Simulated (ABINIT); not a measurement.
Positron calculation, with input and output: Ti2Pd (part 1 of 2)

Ti2Pd (I4/mmm, 3 atoms in the cell), computed with Kohn-Sham DFT of a periodic cell, PBE, JTH PAW PBE v2.0, no spin polarisation (ABINIT 10.8.3).

The structure derives from an entry of the Crystallography Open Database.

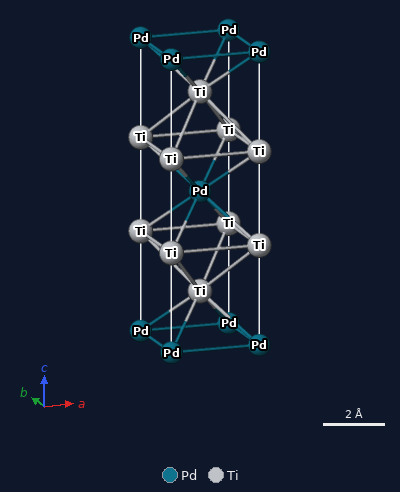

Fig. 1: The input geometry (ball-and-stick view of the cell 2 times as large as that of the calculation, set on its symmetry axes, seen slightly off an axis).

Key numbers

- outcome: converged
- space group (tolerance 0.01 Å): I4/mmm (139)
- electrons treated: 42
- free energy: −6698.5348 eV
- positron lifetime (one of the program's estimates): 124.0 ps
- Fermi energy of the self-consistent step: 9.627 eV
- gap on the k-point mesh: none (metallic)
- pressure: 2.28 GPa
- largest force (length of the vector): 0.752 eV/Å
- hardware: 1 thread of Arm Neoverse V1, 24 GiB of memory available, shared host
- wall time: 5.2 min
- peak memory: 0.2 GiB

Points of doubt noted for this run: cutoff too low for stress; PAW basis incomplete for positron.

The input
```
ndtset 2

pp_dirpath "./"
pseudos "Pd.GGA_PBE-JTH.xml, Ti.GGA_PBE-JTH.xml"

acell 5.4813117955 5.4813117955 5.4813117955 Angstrom
rprim
    -0.2818668336     0.2818668336     0.9171162283
     0.2818668336    -0.2818668336     0.9171162283
     0.2818668336     0.2818668336    -0.9171162283
ntypat 2
znucl 46 22
natom 3
typat 1 2 2
xred
            0.0            0.0            0.0
   0.6600000000   0.6600000000            0.0
   0.3400000000   0.3400000000            0.0

ecut 16.0
pawecutdg 32.0

ixc 11

nstep 80

iomode 3
prteig 0
prtebands 0
prtwf 0

kptopt1 1
ngkpt1 8 8 8
nshiftk1 1
shiftk1 0.0 0.0 0.0
nband1 26
occopt1 3
tsmear1 0.1 eV
tolvrs1 1.0e-10
prtden1 1

positron2 1
ixcpositron2 11
getden2 1
kptopt2 0
nkpt2 1
kpt2 0.0 0.0 0.0
nband2 1
occopt2 2
occ2 1.0
posocc2 1.0
toldfe2 1.0e-7
nline2 10
nnsclo2 2
optforces2 0
optstress2 0
prtden2 0
```

Run as:
```bash
abinit run.abi > log 2>&1
```

The program's output
```
.Version 10.8.3 of ABINIT
 DATASET    1 : space group I4/m m m (#139); Bravais tI (body-center tetrag.)
================================================================================
 Values of the parameters that define the memory need for DATASET  1.
     intxc =       0    ionmov =       0      iscf =      17    lmnmax =      18
     lnmax =       6     mgfft =      40  mpssoang =       3    mqgrid =    3001
     natom =       3  nloc_mem =       2    nspden =       1   nspinor =       1
    nsppol =       1      nsym =      16    n1xccc =       1    ntypat =       2
    occopt =       3   xclevel =       2
       mpw =        1004          nfft =       64000          nkpt =          59
 PAW method is used; the additional fine FFT grid is defined by:
   mgfftf=        54    nfftf =    157464
================================================================================
================================================================================

 DATASET    2 : space group I4/m m m (#139); Bravais tI (body-center tetrag.)
================================================================================
 Values of the parameters that define the memory need for DATASET  2.
     intxc =       0    ionmov =       0      iscf =      17    lmnmax =      18
     lnmax =       6     mgfft =      40  mpssoang =       3    mqgrid =    3001
     natom =       3  nloc_mem =       2    nspden =       1   nspinor =       1
    nsppol =       1      nsym =      16    n1xccc =       1    ntypat =       2
    occopt =       2   xclevel =       2
       mpw =         503          nfft =       64000          nkpt =           1
 PAW method is used; the additional fine FFT grid is defined by:
   mgfftf=        54    nfftf =    157464
================================================================================
================================================================================

--------------------------------------------------------------------------------
------------- Echo of variables that govern the present computation ------------
--------------------------------------------------------------------------------
 -outvars: echo values of preprocessed input variables --------
            acell      1.0358178104E+01  1.0358178104E+01  1.0358178104E+01 Bohr
              amu      1.06420000E+02  4.78800000E+01
             ecut      1.60000000E+01 Hartree
           getden1          0
           getden2          1
                       outvar_i_n : Printing only first  50 k-points.
              ixc          11
      ixcpositron1          1
      ixcpositron2         11
           jdtset        1    2
                       outvar_i_n : Printing only first  50 k-points.
           kptopt1          1
           kptopt2          0
         kptrlatt        8    0    0      0    8    0      0    0    8
          kptrlen1     4.67140298E+01
          kptrlen2     3.00000000E+01
            natom           3
            nband1         26
            nband2          1
           ndtset           2
            ngfft          40      40      40
          ngfftdg          54      54      54
             nkpt1         59
             nkpt2          1
            nline1          4
            nline2         10
           nnsclo1          0
           nnsclo2          2
            nstep          80
             nsym          16
           ntypat           2
                       prtocc : prtvol=0, do not print more k-points.
           occopt1          3
           occopt2          2
        optforces1          2
        optforces2          0
        optstress1          1
        optstress2          0
        pawecutdg      3.20000000E+01 Hartree
         positron1          0
         positron2          1
           prtden1          1
           prtden2          0
        prtebands           0
           prteig           0
            prtwf           0
            rprim     -2.8186683360E-01  2.8186683360E-01  9.1711622830E-01
                       2.8186683360E-01 -2.8186683360E-01  9.1711622830E-01
                       2.8186683360E-01  2.8186683360E-01 -9.1711622830E-01
           shiftk1     0.00000000E+00  0.00000000E+00  0.00000000E+00
           shiftk2     5.00000000E-01  5.00000000E-01  5.00000000E-01
          spgroup         139
           toldfe1     0.00000000E+00 Hartree
           toldfe2     1.00000000E-07 Hartree
           tolvrs1     1.00000000E-10
           tolvrs2     0.00000000E+00
           tsmear1     3.67493222E-03 Hartree
           tsmear2     1.00000000E-02 Hartree
            typat      1  2  2
           useylm           1
                       outvars : Printing only first  50 k-points.
           xangst      0.0000000000E+00  0.0000000000E+00  0.0000000000E+00
                      -8.9467528766E-17  1.1245161275E-17  6.6356400000E+00
                      -1.9098393477E-17 -2.1197977654E-17  3.4183600000E+00
            xcart      0.0000000000E+00  0.0000000000E+00  0.0000000000E+00
                      -1.6906912653E-16  2.1250275051E-17  1.2539542270E+01
                      -3.6090733117E-17 -4.0058372190E-17  6.4597641998E+00
             xred      0.0000000000E+00  0.0000000000E+00  0.0000000000E+00
                       6.6000000000E-01  6.6000000000E-01 -2.5314682040E-17
                       3.4000000000E-01  3.4000000000E-01 -1.3040896808E-17
            znucl       46.00000   22.00000

================================================================================

 chkinp: Checking input parameters for consistency, jdtset=   1.

 chkinp: Checking input parameters for consistency, jdtset=   2.

================================================================================
== DATASET  1 ==================================================================

--- !DatasetInfo
iteration_state: {dtset: 1, }
dimensions: {natom: 3, nkpt: 59, mband: 26, nsppol: 1, nspinor: 1, nspden: 1, mpw: 1004, }
cutoff_energies: {ecut:  16.0, pawecutdg:  32.0, }
electrons: {nelect:   4.20000000E+01, charge:   0.00000000E+00, occopt:   3.00000000E+00, tsmear:   3.67493222E-03, }
meta: {optdriver: 0, ionmov: 0, optcell: 0, iscf: 17, paral_kgb: 0, }
...

 Exchange-correlation functional for the present dataset will be:
  GGA: Perdew-Burke-Ernzerhof functional - ixc=11
  J.P.Perdew, K.Burke, M.Ernzerhof, PRL 77, 3865 (1996)

 Real(R)+Recip(G) space primitive vectors, cartesian coordinates (Bohr,Bohr^-1):
 R(1)= -2.9196269  2.9196269  9.4996532  G(1)=  0.0000000  0.1712548  0.0526335
 R(2)=  2.9196269 -2.9196269  9.4996532  G(2)=  0.1712548  0.0000000  0.0526335
 R(3)=  2.9196269  2.9196269 -9.4996532  G(3)=  0.1712548  0.1712548  0.0000000
 Unit cell volume ucvol=  3.2390858E+02 bohr^3
 Angles (23,13,12)=  1.47256690E+02  1.47256690E+02  4.69838600E+01 degrees

 Coarse grid specifications (used for wave-functions):

 getcut: wavevector=  0.0000  0.0000  0.0000  ngfft=  40  40  40
         ecut(hartree)=     16.000   => boxcut(ratio)=   2.14526

 Fine grid specifications (used for densities):

 getcut: wavevector=  0.0000  0.0000  0.0000  ngfft=  54  54  54
         ecut(hartree)=     32.000   => boxcut(ratio)=   2.04813

--- Pseudopotential description ------------------------------------------------
- pspini: atom type   1  psp file is ./Pd.GGA_PBE-JTH.xml
 Pseudopotential format is: paw10
 basis_size (lnmax)=  6 (lmn_size= 18), orbitals=   0   0   1   1   2   2
 Spheres core radius: rc_sph= 2.51164926
 Shapefunction is SIN type: shapef(r)=[sin(pi*r/rshp)/(pi*r/rshp)]**2
 Radius for shape functions =  2.51164926
 Compensation charge density is not taken into account in XC energy/potential

- pspini: atom type   2  psp file is ./Ti.GGA_PBE-JTH.xml
 Pseudopotential format is: paw10
 basis_size (lnmax)=  6 (lmn_size= 18), orbitals=   0   0   1   1   2   2
 Spheres core radius: rc_sph= 2.30802695
 Shapefunction is BESSEL type: shapef(r,l)=aa(1,l)*jl(q(1,l)*r)+aa(2,l)*jl(q(2,l)*r)
 Radius for shape functions =  2.01037111
 Compensation charge density is not taken into account in XC energy/potential

   4.05414789E+03                                ecore*ucvol(ha*bohr**3)
--------------------------------------------------------------------------------

================================================================================

--- !BeginCycle
iteration_state: {dtset: 1, }
solver: {iscf: 17, nstep: 80, nline: 4, wfoptalg: 10, }
tolerances: {tolvrs: 1.00E-10, }
...

     iter   Etot(hartree)      deltaE(h)  residm     nres2
 ETOT  1  -237.37620303473    -2.374E+02 4.586E+01 2.757E+02
 ETOT  2  -247.58573731682    -1.021E+01 5.073E-01 4.495E+02
 ETOT  3  -246.35844454037     1.227E+00 1.485E-01 1.203E+02
 ETOT  4  -246.18136698462     1.771E-01 1.280E-01 2.063E+01
 ETOT  5  -246.18999499707    -8.628E-03 4.444E-02 1.412E+01
 ETOT  6  -246.16510976985     2.489E-02 2.057E-02 2.314E+00
 ETOT  7  -246.17016690857    -5.057E-03 3.989E-02 3.228E+00
 ETOT  8  -246.17086456853    -6.977E-04 3.139E-03 3.626E+00
 ETOT  9  -246.17097788256    -1.133E-04 5.345E-03 3.844E+00
 ETOT 10  -246.17208556017    -1.108E-03 1.889E-03 5.089E+00
 ETOT 11  -246.16574038390     6.345E-03 1.260E-03 4.685E-01
 ETOT 12  -246.16657059023    -8.302E-04 1.411E-03 2.344E-01
 ETOT 13  -246.16665367487    -8.308E-05 1.990E-03 2.048E-01
 ETOT 14  -246.16665280126     8.736E-07 1.752E-03 2.383E-01
 ETOT 15  -246.16688101207    -2.282E-04 2.090E-03 2.835E-01
 ETOT 16  -246.16671068201     1.703E-04 1.729E-03 1.612E-01
 ETOT 17  -246.16676580900    -5.513E-05 1.361E-03 1.924E-01
 ETOT 18  -246.16670401795     6.179E-05 1.067E-03 1.418E-01
 ETOT 19  -246.16666429364     3.972E-05 7.396E-04 6.554E-02
 ETOT 20  -246.16659870157     6.559E-05 5.584E-04 3.313E-04
 ETOT 21  -246.16661403091    -1.533E-05 3.496E-04 2.240E-03
 ETOT 22  -246.16661425317    -2.223E-07 2.601E-04 1.187E-03
 ETOT 23  -246.16661379646     4.567E-07 1.604E-04 7.123E-04
 ETOT 24  -246.16661304223     7.542E-07 1.407E-04 1.122E-04
 ETOT 25  -246.16661344182    -3.996E-07 9.759E-05 3.363E-04
 ETOT 26  -246.16661309479     3.470E-07 7.843E-05 5.806E-07
 ETOT 27  -246.16661314166    -4.688E-08 7.609E-05 2.857E-06
 ETOT 28  -246.16661314145     2.149E-10 6.370E-05 1.273E-06
 ETOT 29  -246.16661314133     1.148E-10 6.480E-05 7.376E-08
 ETOT 30  -246.16661314191    -5.818E-10 6.004E-05 2.052E-07
 ETOT 31  -246.16661314182     9.203E-11 5.475E-05 5.002E-09
 ETOT 32  -246.16661314185    -3.382E-11 5.248E-05 2.927E-09
 ETOT 33  -246.16661314186    -3.382E-12 4.782E-05 1.074E-09
 ETOT 34  -246.16661314186    -1.165E-12 4.524E-05 2.771E-11

 At SCF step   34       nres2   =  2.77E-11 < tolvrs=  1.00E-10 =>converged.

 Cartesian components of stress tensor (hartree/bohr^3)
  sigma(1 1)= -9.08830242E-05  sigma(3 2)=  0.00000000E+00
  sigma(2 2)= -9.08830242E-05  sigma(3 1)=  0.00000000E+00
  sigma(3 3)= -5.10383716E-05  sigma(2 1)=  0.00000000E+00

--- !ResultsGS
iteration_state: {dtset: 1, }
comment   : Summary of ground state results
lattice_vectors:
- [ -2.9196269,   2.9196269,   9.4996532, ]
- [  2.9196269,  -2.9196269,   9.4996532, ]
- [  2.9196269,   2.9196269,  -9.4996532, ]
lattice_lengths: [  10.35818,   10.35818,   10.35818, ]
lattice_angles: [147.257, 147.257,  46.984, ] # degrees, (23, 13, 12)
lattice_volume:   3.2390858E+02
convergence: {deltae: -1.165E-12, res2:  2.771E-11, residm:  4.524E-05, diffor: null, }
etotal    :  -2.46166613E+02
entropy   :   0.00000000E+00
fermie    :   3.53790507E-01
cartesian_stress_tensor: # hartree/bohr^3
- [ -9.08830242E-05,   0.00000000E+00,   0.00000000E+00, ]
- [  0.00000000E+00,  -9.08830242E-05,   0.00000000E+00, ]
- [  0.00000000E+00,   0.00000000E+00,  -5.10383716E-05, ]
pressure_GPa:   2.2831E+00
xred      :
- [  0.0000E+00,   0.0000E+00,   0.0000E+00, Pd]
- [  6.6000E-01,   6.6000E-01,  -2.5315E-17, Ti]
- [  3.4000E-01,   3.4000E-01,  -1.3041E-17, Ti]
cartesian_forces: # hartree/bohr
- [  1.58442482E-18,   1.58442482E-18,  -0.00000000E+00, ]
- [ -6.92544983E-18,  -3.45600288E-18,   1.46256363E-02, ]
- [  5.34102501E-18,   1.87157806E-18,  -1.46256363E-02, ]
force_length_stats: {min:   2.24071507E-18, max:   1.46256363E-02, mean:   9.75042418E-03, }
...

 Integrated electronic density in atomic spheres:
 ------------------------------------------------
 Atom  Sphere_radius  Integrated_density
    1        2.51165         17.03658462
    2        2.30803         10.14875156
    3        2.30803         10.14875156
```
